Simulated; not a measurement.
```
Si O
1.0
     4.28475    2.47374    0.00005
    -4.28475    2.47374   -0.00005
     0.00006    0.00000    5.44050
Si O
3 6
Direct
  0.00005 0.52973 0.66667
  0.47032 0.47030 0.00000
  0.52975 0.00002 0.33333
  0.58752 0.73298 0.21454
  0.41253 0.14549 0.11880
  0.14551 0.41251 0.88120
  0.26710 0.85456 0.54790
  0.73300 0.58749 0.78546
  0.85458 0.26707 0.45210
```

Space group P3₁21.

All numbers below come from an electronic-structure code, DFT PBEsol, scalar-relativistic, plane waves, PAW.

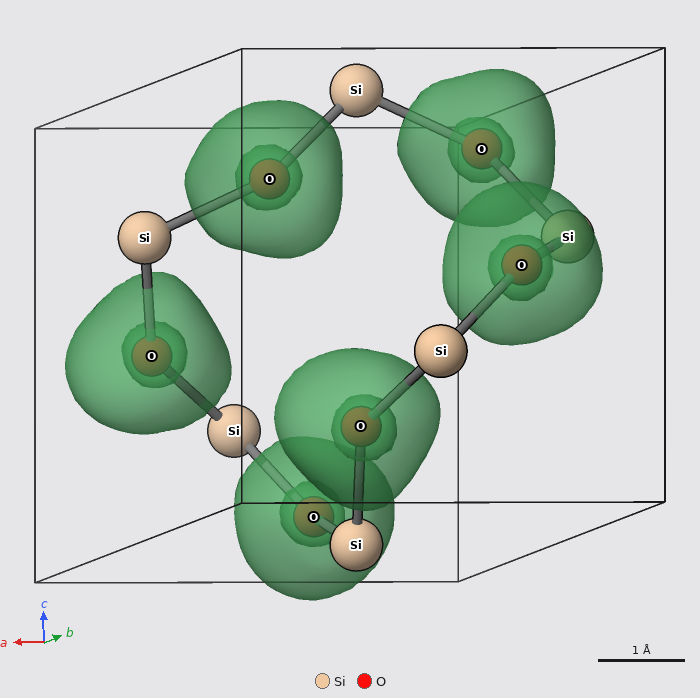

SiO₂. Isosurface of the electron localisation function at 0.7 (green), seen at an oblique angle. Core shells and regions of very low density are left out. Sticks mark near contacts.

### What do the ELF domains correspond to?

The surface consists of six regions on O in which the atom's valence shell and bonds are merged, counted in one cell of 9 atoms. Any copies at cell faces, edges or corners count once. Profiles from the grid: Si–O (1.62 Å): the ELF peaks at about 0.85 between the atoms; a polar covalent bond.

Run time: a run of the PBEsol cell relaxation behind this (9 atoms in its input) took 17 s of wall time on 4 threads of Intel Xeon 6975P-C (Granite Rapids), with a peak memory of 0.56 GiB. The host was shared with other jobs. The program was a development build.
